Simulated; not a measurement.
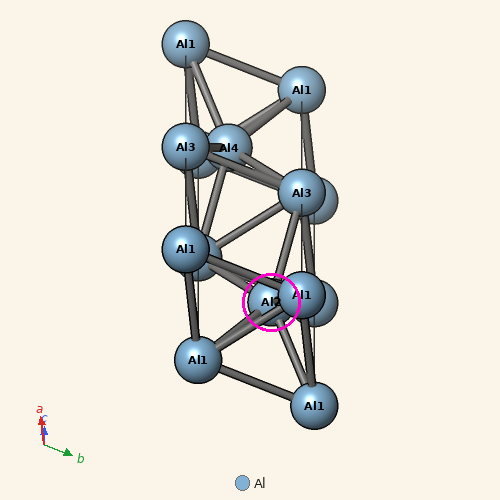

Four computed energy maps of cells of Al. The picture above is the structure of the first map.

Map 1

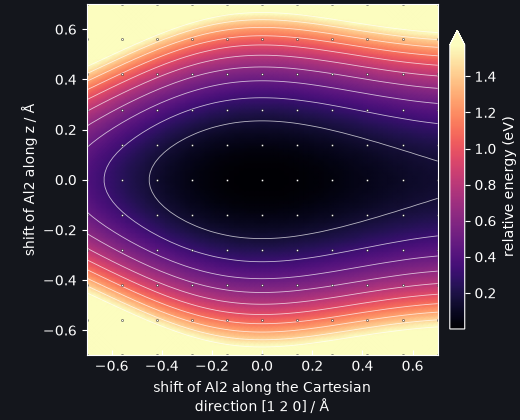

Al (P6_3/mmc, No. 194; 4 atoms in the cell). One atom moved over a plane, all else fixed (x along [1 0 0], y along [1 2 0], z along [0 0 1] of the conventional cell). First axis: shift of Al2 along the Cartesian direction [1 2 0]. Second axis: shift of Al2 along z. Nothing is relaxed (all other atoms fixed). The grid has 11 × 11 points; 66 points were computed and 55 follow by symmetry. Points are written as (first, second). All energies are given in eV per cell relative to the lowest grid point. Theory: DFT PBE+D3(BJ), scalar-relativistic, plane waves, PAW. Settings: cutoff 420 eV, k-mesh 18×18×4 in the order of the run's cell vectors, gaussian smearing 0.15 eV, no spin polarisation.

In the figure: a smooth colour map with a few white contour lines, dots at the grid points, one colour for all values above the top of the scale. Between grid points the surface is interpolated.

Map 2

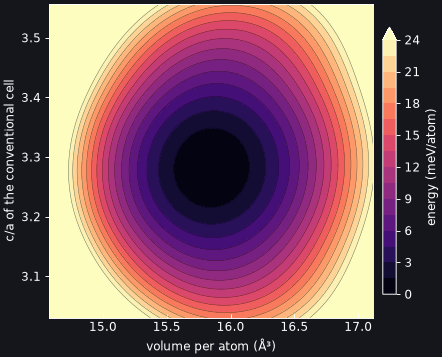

Al (P6_3/mmc, No. 194; 4 atoms in the cell). 
- The energy is mapped over volume and the cell's shape.
- First axis: volume per atom. Second axis: c/a of the conventional cell.
- Nothing is relaxed (symmetry fixes all fractional coordinates).
- Grid: 9 × 9 points.
- Points are written as (first, second).
- All energies are given in meV/atom relative to the lowest grid point.
- Level of theory: DFT PBE+D3(BJ), scalar-relativistic, plane waves, PAW. Settings: cutoff 420 eV, k-mesh 18×18×6 in the order of the run's cell vectors, gaussian smearing 0.15 eV, no spin polarisation.

Drawn: filled contours, one colour for all values above the top of the scale. Between grid points the surface is interpolated.

Map 3

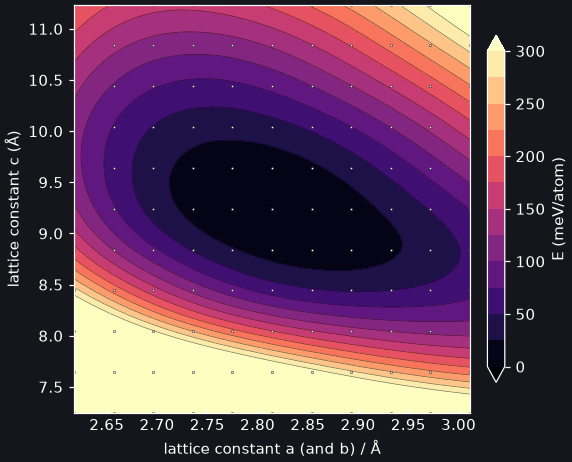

Al (P6_3/mmc, No. 194; 4 atoms in the cell). The energy is mapped over the lattice constants a and c of the conventional cell. The first coordinate is: lattice constant a (and b); the second: lattice constant c. Nothing is relaxed (symmetry fixes all fractional coordinates). The scan uses an 11 × 11 grid. Points are written as (first, second). Energies: meV/atom, counted from the lowest grid point. Level of theory: DFT PBE+D3(BJ), scalar-relativistic, plane waves, PAW. Settings: cutoff 420 eV, k-mesh 18×18×4 in the order of the run's cell vectors, gaussian smearing 0.15 eV, no spin polarisation.

In the figure: filled contours, dots at the grid points, one colour for all values above the top of the scale. Between grid points the surface is interpolated.

Map 4

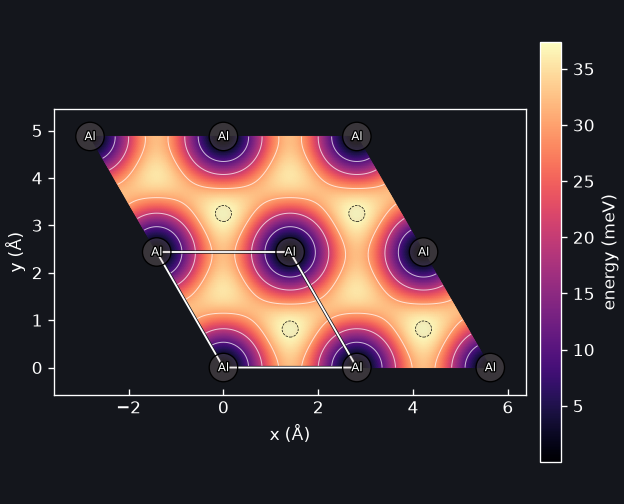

H on an Al(001) slab cut from the P6_3/mmc phase, its upper half relaxed before the scan (36 atoms of substrate and one adsorbate in a 2 × 2 cell). H is moved over the surface cell at a fixed height above a rigid substrate; the origin of the map has the adsorbate above Al33; the height is held at 3.40 Å. Places are given modulo a cell vector. The map is drawn in real space over the plane of the surface. The scan uses a 6 × 6 grid; 10 points were computed and 26 follow by symmetry. Places are given in fractions of the 1 × 1 surface cell. Energies are in meV, from the lowest grid point. The runs have no spin polarisation, so an open-shell adsorbate far from the surface lies too high. At a fixed height the lowest place need not be the adsorption site. This map comes from DFT PBE+D3(BJ), scalar-relativistic, plane waves, PAW. Settings: cutoff 420 eV, k-mesh 6×6×1, gaussian smearing 0.1 eV, no spin polarisation.

In the figure: a smooth colour map with a few white contour lines, labelled circles for the atoms of the top layer and small ones for the second layer, the outline of one cell of the 2 × 2 shown. Between grid points the surface is interpolated.

Q: Summarise the maps one by one.

A: Map 1: The lowest grid point is at (0.00 Å, 0.00 Å). No other kind of well shows on this grid. The highest grid point, (−0.70 Å, −0.70 Å), lies 3.81 eV above the lowest. Fitted over the points near the minimum, the curvatures are about 1.3 and 5.6 eV/Å² along the soft and the stiff direction.
Map 2: The lowest grid point is at (15.848 Å³, 3.283). No other kind of well shows on this grid. The highest grid point, (14.580 Å³, 3.558), lies 58.6 meV/atom above the lowest. Round the minimum the two coordinates are nearly uncoupled.
Map 3: The lowest grid point is at (2.814 Å, 9.241 Å). No other kind of well shows on this grid. The highest grid point, (2.617 Å, 7.245 Å), lies 1098 meV/atom above the lowest. Round the minimum the valley is somewhat tilted: raising lattice constant a (and b) shifts the best value of lattice constant c downwards (coupling k₁₂/√(k₁₁k₂₂) about 0.5).
Map 4: The lowest grid point is at the top site over a surface Al atom, (0/6, 0/6) of the cell vectors. No other kind of well shows on this grid. The highest grid point, a threefold hollow over a second-layer Al atom, (4/6, 2/6) of the cell vectors, lies 37.4 meV above the lowest. On the interpolated surface the easiest way out of the lowest well to its copy in the next cell or period passes a barrier of about 32 meV. At the lowest point the adsorbate has 1 Al at 3.40 Å as nearest neighbours, at the highest 3 Al at 3.77 Å.

Q: Maps 1, 2, 3 start from a relaxed reference structure. Do they show a way to lower its energy?

A: No. In each of them the reference is the lowest point, within the accuracy of the grid, so it is stable against the distortions scanned (other distortions weren't tried).

PAW datasets: the set soft_1.

Time and hardware: 4 timed runs behind this (inputs of 4 to 37 atoms) needed 5.4 to 16 min of wall time each, on 2 to 4 threads of various Arm Neoverse and Intel Xeon processors. Launch command of the longest: `dft run input.yaml --threads 4 --pin off --max-ram 8192MiB --backend cpu --events-out ev --progress --plain --runs-dir out`. The hosts were shared, so the times are rough. The program was a development build.
